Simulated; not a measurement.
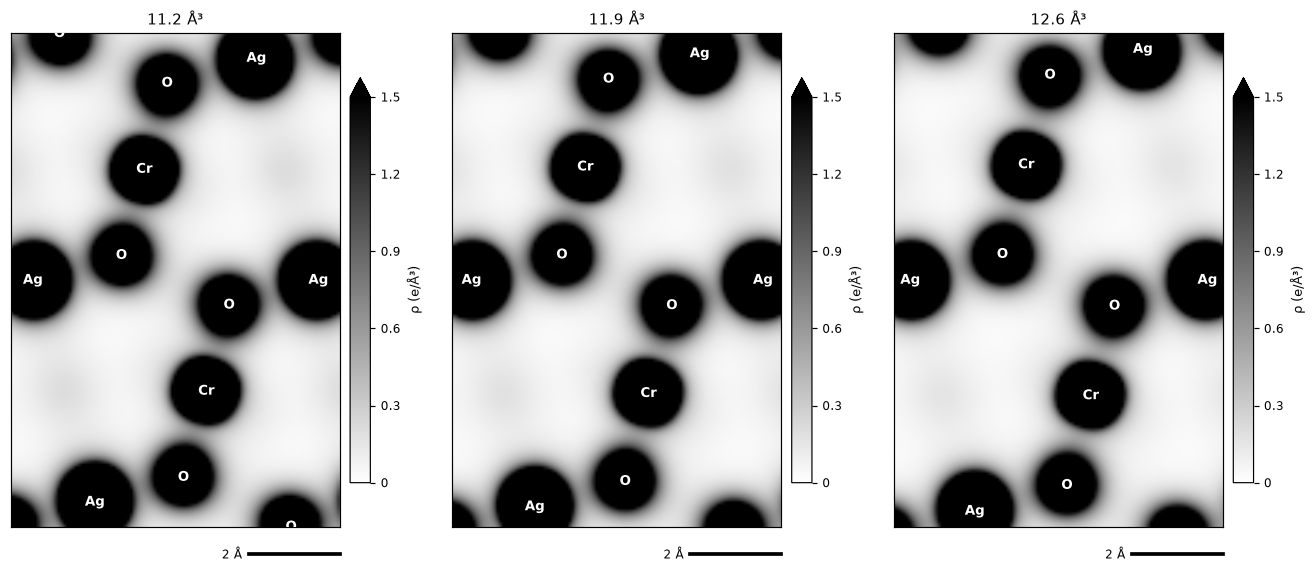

CrAgO2. The valence pseudo-density of cells scaled evenly to different volumes (given per atom above each panel), on the (101̄) plane of each (indices in the axes of the cell below), at one length scale and on one colour scale.

Spin-polarised.

Level of theory: Kohn-Sham DFT of a periodic cell, LDA, built-in PAW.

The largest cell:

```
CELL_PARAMETERS angstrom
3.04354 0.00000 0.00000
-1.52177 0.87860 6.29101
1.52177 -2.63579 0.00000
ATOMIC_POSITIONS crystal
Ag 0.00000 0.00000 0.00000
Cr 0.50000 0.50000 0.50000
O 0.88810 0.66430 0.88810
O 0.11190 0.33570 0.11190
```

| volume (Å³/atom) | Cr–O contact in the plane (Å) | ρ at its midpoint (e/Å³) | pressure (GPa) | gap on the mesh (eV) | largest moment (μB) | 
| --- | --- | --- | --- | --- | --- |
| 11.19 | 1.959 | 0.659 | 1.4 | 0.33 | 2.33 | 
| 11.90 | 1.999 | 0.602 | −9.7 | 0.34 | 2.39 | 
| 12.14 | 2.013 | ? | ? | ? | ? | 
| 12.62 | 2.039 | 0.556 | −17.5 | 0.34 | 2.44 | 

**What values belong in the row with question marks?**

Over the known rows ln ρ falls by 2.12 per Å of Cr–O distance (a least-squares line), which gives 0.587 e/Å³ at 2.013 Å; the calculation gives 0.589 e/Å³. For the pressure, a straight line in volume between the neighbouring rows gives −12.3 GPa; the calculation gives −12.6. For the gap on the mesh, a straight line in volume between the neighbouring rows gives 0.34 eV; the calculation gives 0.34. For the largest moment, a straight line in volume between the neighbouring rows gives 2.41 μB; the calculation gives 2.40.

Wall times with 4 atoms in the input: LDA single point (3 runs), 9.2 to 11 s each; LDA band structure, 15 s. They ran on 2 threads of AMD EPYC 7R43 (Zen 3). Launch command: `dft run input.yaml --threads 2 --pin off --max-ram 5632MiB --backend cpu --events-out ev --progress --plain --runs-dir out`. The times give a sense of scale, and aren't a controlled comparison. The hosts were shared, so the times are rough. The program was a development build.
